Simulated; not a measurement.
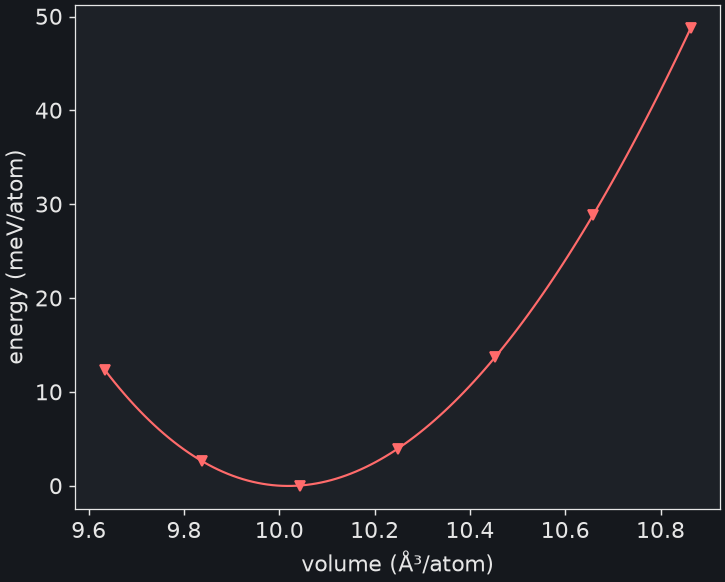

Plotted: energy against volume for ZrB₂, space group P6/mmm (No. 191).

Structure:
```yaml
crystal:
  lattice:
    - [3.17000, 0.00000, 0.00000]
    - [-1.58500, 2.74530, 0.00000]
    - [0.00000, 0.00000, 3.53300]
  atoms:
    - { symbol: Zr, position: [0.00000, 0.00000, 0.00000] }
    - { symbol: B, position: [0.66667, 0.33333, 0.50000] }
    - { symbol: B, position: [0.33333, 0.66667, 0.50000] }
```

Calculation: plane-wave DFT, no spin polarisation; energies at scaled volumes of the given cell, shape and fractions fixed, counted from the fit's minimum, third-order Birch-Murnaghan fit. Level: PBE with D3(BJ).

k mesh 10×10×8; occupations Fermi–Dirac; smearing width 0.05 eV; potentials built-in PAW; wave cutoff 420 eV; density cutoff 1680 eV.

From this curve and the settings, what does the calculation give for the pressure at the same points?

The pressure falls from 10.62 GPa at volume 9.63 Å³/atom to −17.33 GPa at 10.86 Å³/atom, and changes sign near 10.02 Å³/atom.

```json
{"volume (Å³/atom)": "9.63", "pressure (GPa)": "10.62"}
{"volume (Å³/atom)": "9.84", "pressure (GPa)": "4.72"}
{"volume (Å³/atom)": "10.04", "pressure (GPa)": "-0.61"}
{"volume (Å³/atom)": "10.25", "pressure (GPa)": "-5.44"}
{"volume (Å³/atom)": "10.45", "pressure (GPa)": "-9.80"}
{"volume (Å³/atom)": "10.66", "pressure (GPa)": "-13.76"}
{"volume (Å³/atom)": "10.86", "pressure (GPa)": "-17.33"}
```

Keep in mind: the atomic fractions, and in a volume scan the shape, are frozen while scaling, which makes layered, chain and framework solids too stiff.

Timing: the PBE+D3(BJ) equation of state behind this (3 atoms in its input) took 7 s of wall time on 2 threads of Arm Neoverse V1. The host was shared, so the time is rough. The program was a development build.
